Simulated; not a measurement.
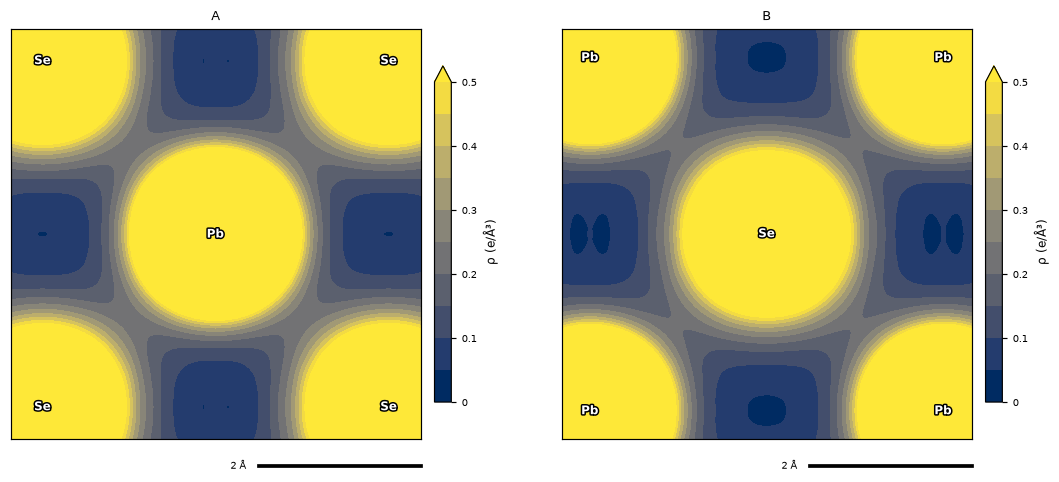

PbSe. The valence charge density (pseudo) of two cells that differ in size, on the (110) plane of each (indices in the axes of the calculation cell), at one length scale and on one colour scale: B has 29.2 Å³ an atom and A 27.5.

All numbers below come from an electronic-structure code, Kohn-Sham DFT of a periodic cell, rPW86-PBE, built-in PAW.

Core electrons are frozen (PAW), and the valence fields are smoothed inside the atomic spheres.

The larger cell:

```cif
data_structure
_symmetry_space_group_name_H-M 'P 1'
_symmetry_Int_Tables_number 1
_cell_length_a 4.3571
_cell_length_b 4.3571
_cell_length_c 4.3571
_cell_angle_alpha 60.000
_cell_angle_beta 60.000
_cell_angle_gamma 60.000
_cell_volume 58.49
loop_
_atom_site_label
_atom_site_type_symbol
_atom_site_fract_x
_atom_site_fract_y
_atom_site_fract_z
_atom_site_occupancy
Pb1 Pb 0.00000 0.00000 0.00000 1
Se1 Se 0.50000 0.50000 0.50000 1
```

The smaller cell: a = 4.270 Å, b = 4.270 Å, c = 4.270 Å, α = 60.00°, β = 60.00°, γ = 60.00°.

Question: What changes from the larger cell to the smaller?

Answer: From the larger cell to the smaller, the shortest Pb–Se contact goes from 3.08 to 3.02 Å, and the density at its midpoint from 0.2 to 0.23 e/Å³; the pressure goes from 4.2 to 8 GPa.

Time and hardware: two timed runs behind this (rPW86-PBE single point; inputs of 2 atoms) needed 1.4 s of wall time each, on 2 threads of Arm Neoverse V1. Launch command: `dft run input.yaml --threads 2 --pin off --max-ram 5120MiB --backend cpu --events-out ev --progress --plain --runs-dir out`. The hosts were shared with other jobs. The program was a development build.
